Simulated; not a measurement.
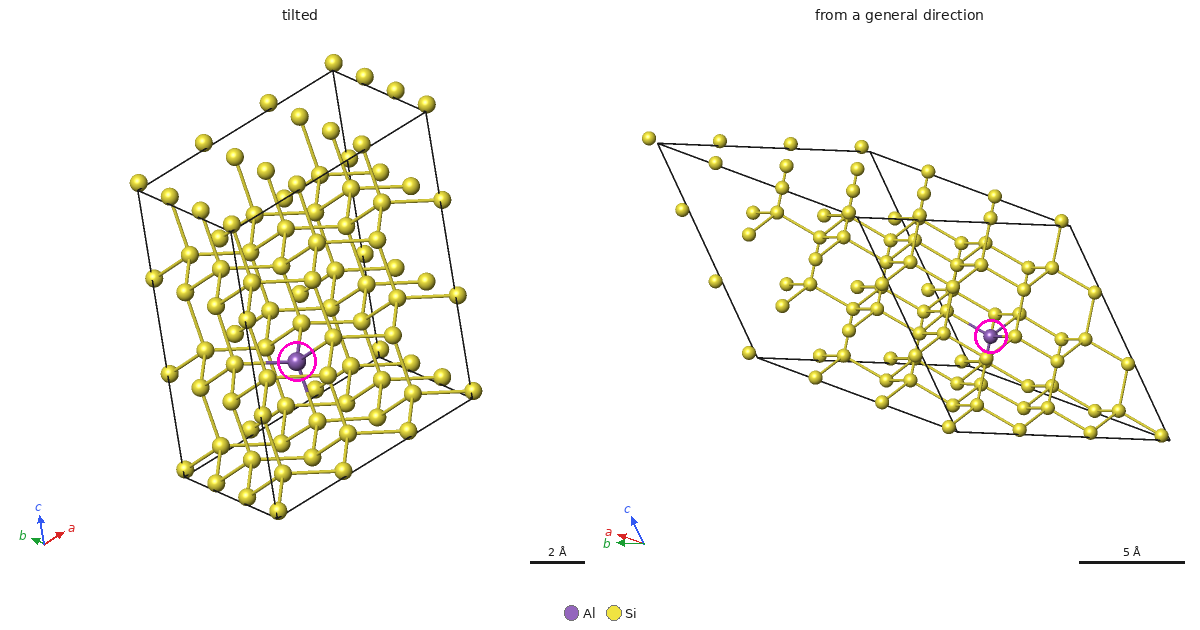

Crystal structure, ball-and-stick style, seen slightly off an axis and from a general direction. Atoms at the boundary of the supercell (the box) are drawn once for each face, edge or corner they touch. The host is Si, in a cell of 54 sites, and the cell is neutral. A ring marks the defect's site.

### What imperfection does the supercell contain?

Aluminium on a silicon site (a substitutional impurity). It is bonded to four Si in a tetrahedral arrangement at about 2.4 Å.

Level of theory and settings: DFT PBE, scalar-relativistic, plane waves, PAW, a basis cut at 420 eV, 1×1×1 k-points, Gaussian smearing of 0.01 eV, collinear spins.

### Is there a net spin in the supercell?

Yes, a net moment of 1.0 μB per cell in this solution.

The atoms were relaxed in the host's cell with DFT PBE, scalar-relativistic, plane waves, PAW.

Timing: the PBE relaxation behind this (54 atoms in its input) took 31 s of wall time on 4 threads of Arm Neoverse V1, with a peak memory of 1.5 GiB. The machine was shared, and the program was a development build.
